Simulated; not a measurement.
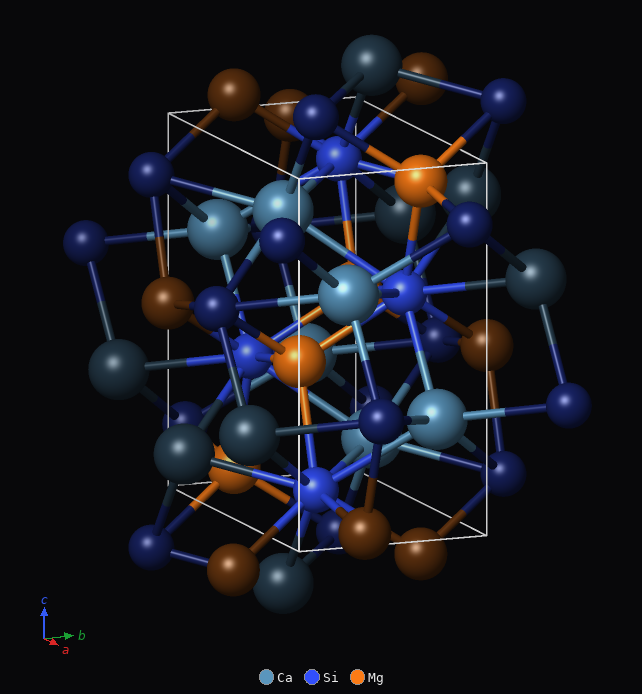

Ball-and-stick representation of a periodic structure, projected slightly off an axis. The wireframe shows the simulation cell. The bonded neighbours beyond the faces are included, in fainter colours.

```xyz
12
Lattice="7.5834 0.0000 0.0000 0.0000 4.4913 0.0000 0.0000 0.0000 8.4352" Properties=species:S:1:pos:R:3 pbc="T T T"
Ca    0.1475    1.1228    5.7425
Ca    3.6442    3.3685    1.5248
Ca    3.9392    1.1228    6.9104
Ca    7.4359    3.3685    2.6928
Si    2.0530    1.1228    3.2530
Si    1.7386    3.3685    7.4707
Si    5.8447    1.1228    0.9646
Si    5.5303    3.3685    5.1822
Mg    1.0938    1.1228    0.5380
Mg    2.6979    3.3685    4.7556
Mg    4.8854    1.1228    3.6796
Mg    6.4896    3.3685    7.8972
```

All computed values are from the program, DFT, PAW plane waves, r2SCAN. Settings: E_cut = 500 eV, a 5×8×4 k-point mesh, Fermi-Dirac smearing of 0.1 eV, no spin polarisation.

**How are the electrons shared out in a Bader analysis?**

Ca +1.37 e; Mg +1.47 e; Si -2.84 e.

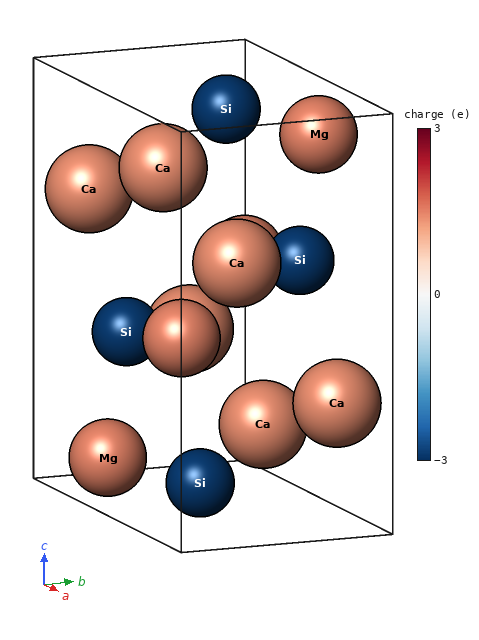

The atoms coloured by those charges.

Shown is a measured structure from the Crystallography Open Database, scaled to 104.4 % of the listed volume, as it stood before any relaxation. An electronic-structure calculation with the program was run on it.

The run behind this (12 atoms in its input) needed 3.8 min on one thread (processor not recorded). The program was a development build.
